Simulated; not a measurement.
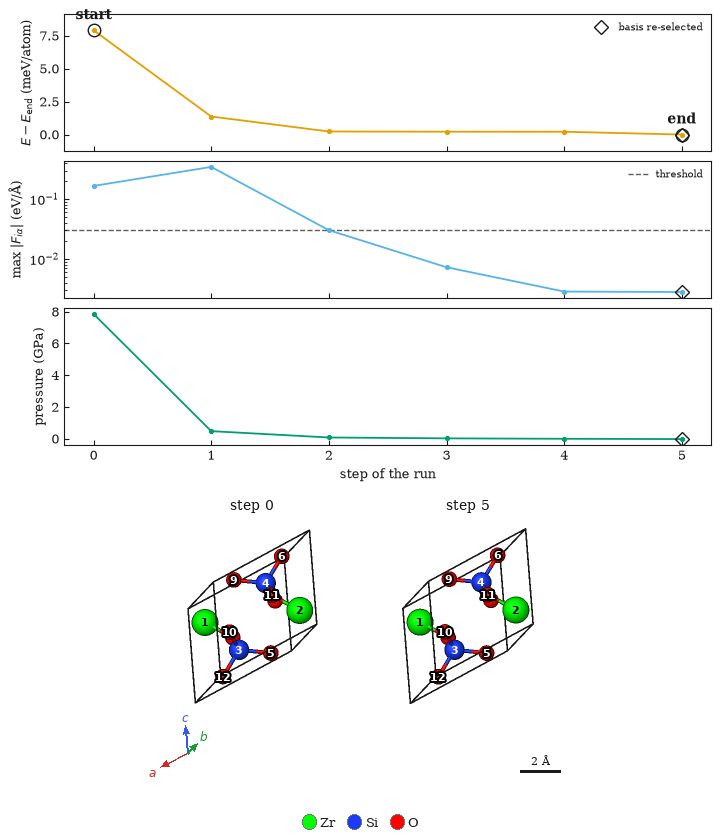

First and last geometry of a relaxation of a crystal of ZrSiO$_{4}$ (set up in I4_1/amd), with the history of the run. The picture is a ball-and-stick view of the cell of the calculation, seen from a free direction.

The start goes back to a measured structure.

Level of theory: DFT, PAW plane waves, r2SCAN. Settings: plane-wave cutoff 500 eV; k-point mesh 5 × 5 × 5; occupations fermi dirac; smearing width 0.0621 eV; no spin polarisation; cell and atoms relaxed; force threshold 0.03 eV/Å; at most 80 steps.

> What do the curves and the structures tell?

It converged. After 4 accepted moves (5 points after the start) the energy has fallen by 7.9 meV per atom. Largest force component: 0.17 eV/Å at the start, 0.0028 eV/Å at the end. The pressure goes from 7.86 to −0.02 GPa. The SCF was repeated once at an unchanged geometry on a basis and grid sized afresh for the cell, which shifted the energy by 0.2 meV per atom at most. The largest moves relative to the cell, 0.005 Å, are those of O atoms. Zr and Si stay in place. The volume changes by +3.1 %, with a = b = c 5.502 → 5.559 Å (+1.0 %). Some distances before and after: O–Zr 2.250 → 2.275 Å, O–Zr 2.112 → 2.136 Å, O–Si 1.610 → 1.624 Å. The space group stays I4_1/amd (No. 141). Cost: 99 s on 2 threads of Arm Neoverse V1, on a shared host, peak memory 0.89 GiB.

```json
{"step": "0", "E − E(0), meV/atom": "0.00", "largest force component, eV/Å": "0.1660", "pressure, GPa": "7.86", "volume, Å³/atom": "10.617", "note": ""}
{"step": "1", "E − E(0), meV/atom": "-6.54", "largest force component, eV/Å": "0.3443", "pressure, GPa": "0.48", "volume, Å³/atom": "10.956", "note": ""}
{"step": "2", "E − E(0), meV/atom": "-7.68", "largest force component, eV/Å": "0.0303", "pressure, GPa": "0.08", "volume, Å³/atom": "10.950", "note": ""}
{"step": "3", "E − E(0), meV/atom": "-7.70", "largest force component, eV/Å": "0.0073", "pressure, GPa": "0.02", "volume, Å³/atom": "10.949", "note": ""}
{"step": "4", "E − E(0), meV/atom": "-7.70", "largest force component, eV/Å": "0.0029", "pressure, GPa": "0.00", "volume, Å³/atom": "10.949", "note": ""}
{"step": "5", "E − E(0), meV/atom": "-7.91", "largest force component, eV/Å": "0.0028", "pressure, GPa": "-0.02", "volume, Å³/atom": "10.949", "note": "same geometry, new basis"}
```
